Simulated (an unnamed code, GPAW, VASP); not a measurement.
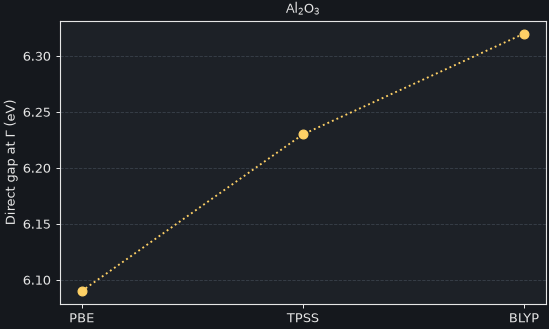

Direct gap at Γ, by several methods on one cell of Al₂O₃, space group R-3, 10 atoms in the primitive cell; a = 4.798 Å, c = 13.388 Å (hexagonal axes). All runs are without spin-orbit coupling and carry no moments. The cell is at 8 GPa in PBE.

| method | program | Γ (eV) |
| --- | --- | --- |
| PBE | unnamed code | 6.09 |
| TPSS | VASP | 6.23 |
| BLYP | unnamed code | 6.32 |

**Estimate the TB-mBJ values. It was run as: TB-mBJ, GPAW PAW data sets for LDA (gpaw-data 1.2.1), 6×6×6 k mesh, 800 eV cutoff, Fermi-Dirac smearing of 0.05 eV (GPAW).**

A meta-GGA of this kind opens the gap over the LDA and GGA values shown, the highest of which is 6.32 eV (BLYP) at Γ. TB-mBJ gives 8.18 eV at Γ, which is +2.09 eV from PBE at Γ.

**How do the methods rank at Γ?**

From low to high: PBE 6.09, TPSS 6.23, BLYP 6.32, TB-mBJ 8.18 eV. Too close to rank are TPSS against BLYP (different programs, potentials, meshes and cutoffs).

Settings. PBE: unnamed-code PAW, 12×12×12 k mesh, 420 eV cutoff, Fermi-Dirac smearing of 0.05 eV (unnamed code). TPSS: VASP PAW PBE potentials, release 64 (Al, O), 5×5×5 k mesh, 520 eV cutoff, Fermi-Dirac smearing of 0.05 eV (VASP 6.6.1). BLYP: unnamed-code PAW, 7×7×7 k mesh, 420 eV cutoff, Fermi-Dirac smearing of 0.05 eV (unnamed code).

These are four of the 12 methods that were run on this cell. The runs come from different programs and meshes, which adds differences of its own. The usual form of Al2O3 is corundum. LDA, GGA and most meta-GGA functionals understate gaps. TPSS, BLYP and TB-mBJ: the PAW data sets were made with another functional. TB-mBJ: this is a model potential built to give gaps, with no total energy.

Wall times with 10 atoms in the input: BLYP band structure in the unnamed code, 7.6 s on 4 threads; PBE single point in the unnamed code, 14 s on 4 threads. They ran on various Arm Neoverse and Intel Xeon processors. Each time covers all that its run computed. The hosts were shared, and the unnamed code was a development build.
